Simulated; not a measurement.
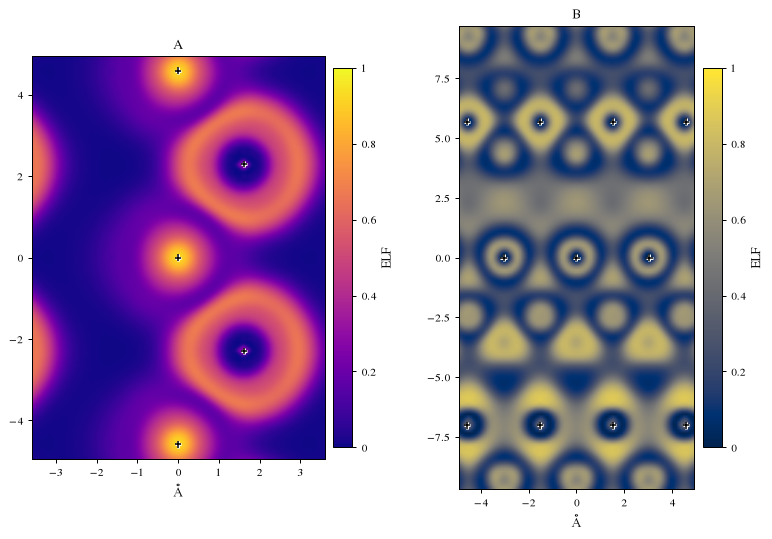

The electron localisation function of 2 systems, each on a plane through atoms (crosses mark nuclei in the plane).

The calculation used DFT PBEsol, scalar-relativistic, plane waves, PAW.

System 1: CdTe, the (101) plane of the conventional cell. Space group F-43m.

```
Cd Te
1.0
     6.48934    0.00000    0.00000
     0.00000    0.00000   -6.48934
     0.00000    6.48934    0.00000
Cd Te
4 4
Direct
  0.50000 0.50000 0.00000
  0.00000 0.50000 0.50000
  0.00000 0.00000 0.00000
  0.50000 0.00000 0.50000
  0.25000 0.75000 0.25000
  0.75000 0.75000 0.75000
  0.75000 0.25000 0.25000
  0.25000 0.25000 0.75000
```

System 2: Ti₃AlC₂, the (011) plane of the conventional cell. Space group P6₃/mmc; computed without spin polarisation.

```
CELL_PARAMETERS angstrom
3.05085 0.00000 0.00000
-1.52543 2.64212 0.00000
0.00000 0.00000 18.49991
ATOMIC_POSITIONS crystal
Ti 0.00000 0.00000 0.00000
Ti 0.00000 0.00000 0.50000
Ti 0.33333 0.66667 0.12687
Ti 0.66667 0.33333 0.62687
Ti 0.33333 0.66667 0.37313
Ti 0.66667 0.33333 0.87313
Al 0.00000 0.00000 0.25000
Al 0.00000 0.00000 0.75000
C 0.33333 0.66667 0.56919
C 0.66667 0.33333 0.06919
C 0.33333 0.66667 0.93081
C 0.66667 0.33333 0.43081
```

Match each panel to its system.

Panel A is system 1, CdTe: the plane holds Cd and Te. Cd–Te (2.81 Å): the ELF is about 0.50 at the midpoint. Panel B is system 2, Ti₃AlC₂: the plane holds Ti, Al and C.

Of two timed runs behind this (inputs of 2 to 12 atoms), the shorter needed 31 s of wall time and the longer 33 s, on 1 to 4 threads of Arm Neoverse V1 or Intel Xeon at 2.5 GHz (Skylake/Cascade Lake). Among them: PBEsol cell relaxation, 31 s on one thread. Launch command of the longer: `dft run input.yaml --threads 4 --pin off --max-ram 10240MiB --backend cpu --events-out ev --progress --plain --runs-dir out`. The hosts were shared with other jobs. The program was a development build.
